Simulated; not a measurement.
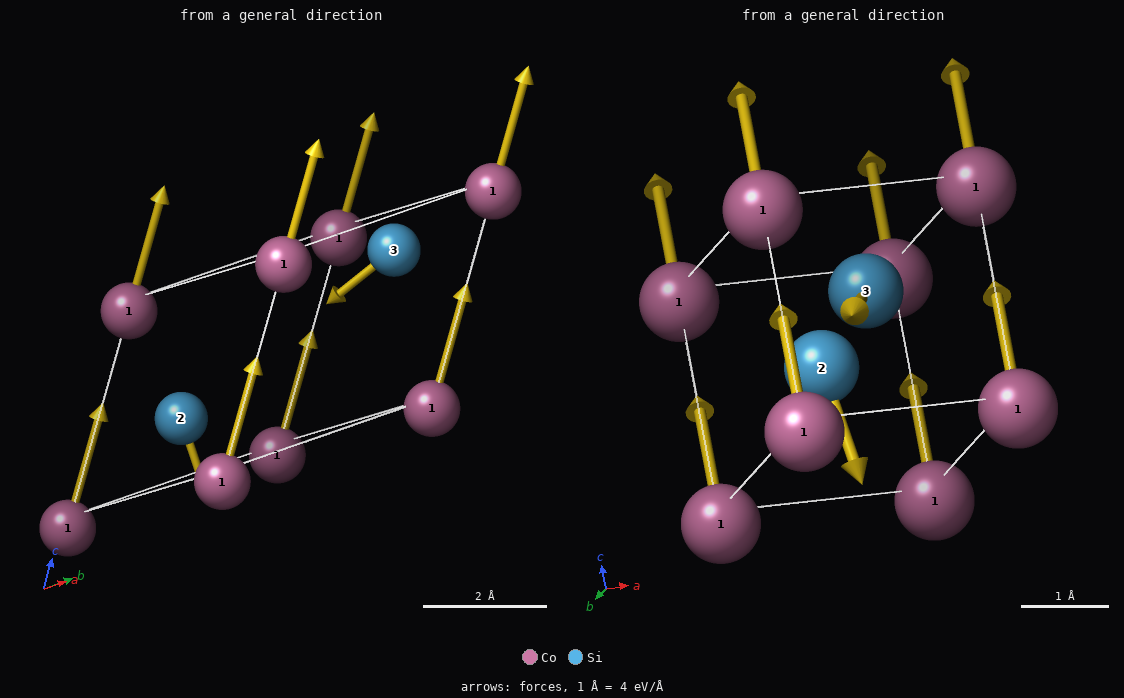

We look at a spheres-only model of the crystal from two general directions. The wireframe shows the simulation cell. The arrows are the computed forces on the atoms.

System: CoSi$_{2}$. The numbers come from DFT PBEsol, scalar-relativistic, plane waves, PAW, using a basis cut at 420 eV, 16×16×16 k-points, Gaussian smearing of 0.15 eV, no spin polarisation (a spin-restricted run, not always the ground state).

> Are the forces small enough to call this converged?

No. The atoms still feel forces of up to about 7 eV/Å, far above a usual threshold of 0.01 to 0.03 eV/Å.

> Where is the maximum force, and how large is it?

Co1, about 7 eV/Å.

> How big are the forces on each element on average?

Mean magnitudes: about Co 7 eV/Å, Si 4.3 eV/Å.

Starting structure: a structure as deposited in the Crystallography Open Database. The cell was then strained or its atoms displaced on purpose. It was run through an electronic-structure code as a DFT input.

Time and hardware: the PBEsol single point behind this (3 atoms in its input) took 8.6 s on 2 threads of Intel Xeon 6975P-C (Granite Rapids), with a peak memory of 0.71 GiB. The host was shared, so the time is rough. The program was a development build.
